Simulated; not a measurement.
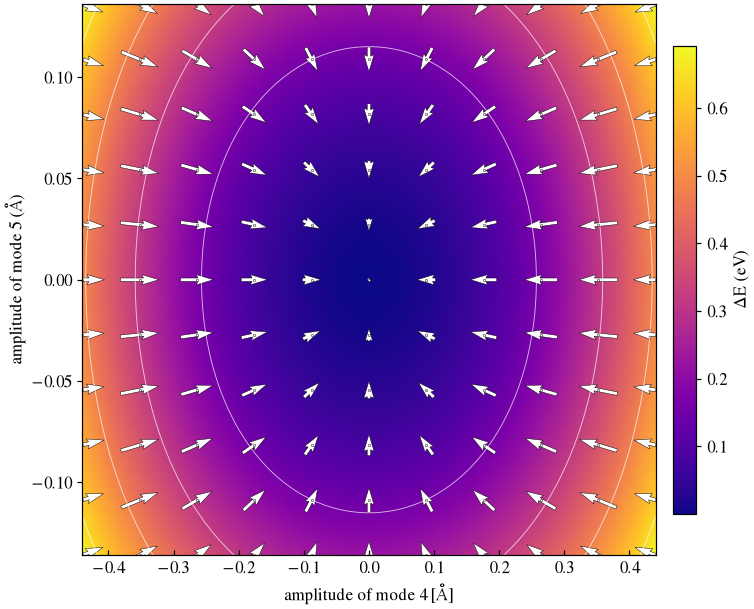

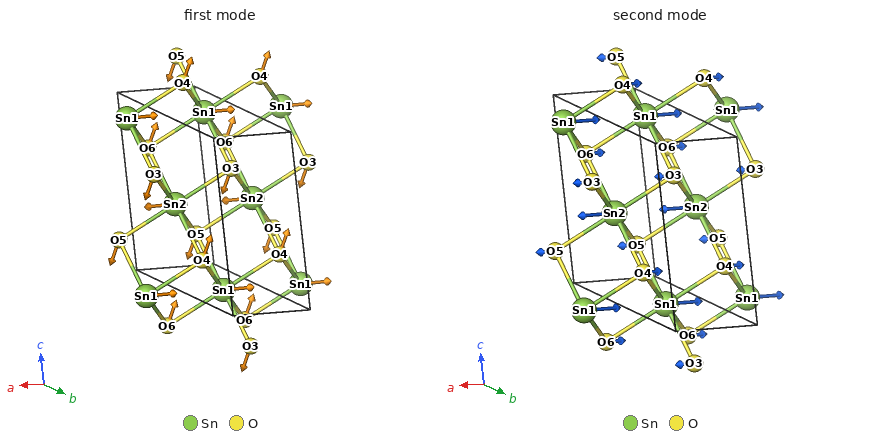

Energy landscape of SnO2 (R-3m, No. 166; 6 atoms in the cell). 
- The energy is mapped over two normal modes frozen in (zone-centre modes of the 6-atom cell of this scan, which folds in the wave vector (0, 1/2, 1/2) of the primitive cell).
- First axis: amplitude of mode 4 (69 cm⁻¹), largest displacement. Second axis: amplitude of mode 5 (162 cm⁻¹), largest displacement.
- Nothing is relaxed (the cell and all other modes fixed).
- The scan uses an 11 × 11 grid; 36 points were computed and 85 follow by symmetry.
- Points are written as (first, second).
- Energies: eV per cell, counted from the lowest grid point.
- Computed with DFT PBE+D3(BJ), scalar-relativistic, plane waves, PAW. Settings: cutoff 520 eV, k-mesh 8×6×6 in the order of the run's cell vectors, gaussian smearing 0.05 eV, no spin polarisation.

In the figure: a smooth colour map with a few white contour lines, dots at the grid points, arrows along the force (downhill), their lengths compressed. Between grid points the surface is interpolated. The second picture is the structure at the lowest point

Where are the wells?

The lowest grid point is at (0.000 Å, 0.000 Å). No other kind of well shows on this grid. The highest grid point, (−0.440 Å, −0.136 Å), lies 0.692 eV above the lowest. The gap on the k-mesh is 1.6 eV at the lowest point and runs from 0.5 to 1.6 eV over the map.

The values on the grid:

```tsv
second ↓, first →	−0.440	−0.352	−0.264	−0.176	−0.088	0.000	0.088	0.176	0.264	0.352	0.440
0.136	0.692	0.515	0.383	0.293	0.240	0.223	0.240	0.293	0.383	0.515	0.692
0.109	0.620	0.440	0.306	0.214	0.160	0.143	0.160	0.214	0.306	0.440	0.620
0.082	0.564	0.382	0.246	0.153	0.098	0.080	0.098	0.153	0.246	0.382	0.564
0.054	0.524	0.340	0.203	0.109	0.054	0.036	0.054	0.109	0.203	0.340	0.524
0.027	0.500	0.315	0.177	0.082	0.027	0.009	0.027	0.082	0.177	0.315	0.500
0.000	0.492	0.307	0.169	0.074	0.018	0.000	0.018	0.074	0.169	0.307	0.492
−0.027	0.500	0.315	0.177	0.082	0.027	0.009	0.027	0.082	0.177	0.315	0.500
−0.054	0.524	0.340	0.203	0.109	0.054	0.036	0.054	0.109	0.203	0.340	0.524
−0.082	0.564	0.382	0.246	0.153	0.098	0.080	0.098	0.153	0.246	0.382	0.564
−0.109	0.620	0.440	0.306	0.214	0.160	0.143	0.160	0.214	0.306	0.440	0.620
−0.136	0.692	0.515	0.383	0.293	0.240	0.223	0.240	0.293	0.383	0.515	0.692
```

Each point was launched as `dft run input.yaml --threads 2 --pin off --max-ram 4096MiB --backend cpu --events-out ev --progress --plain --runs-dir out`. The whole map (36 points run) took 7.2 min on 2 threads of AMD EPYC 7R43 64-Core Processor (Zen 3), on a shared host.

PAW datasets: the set soft_1.
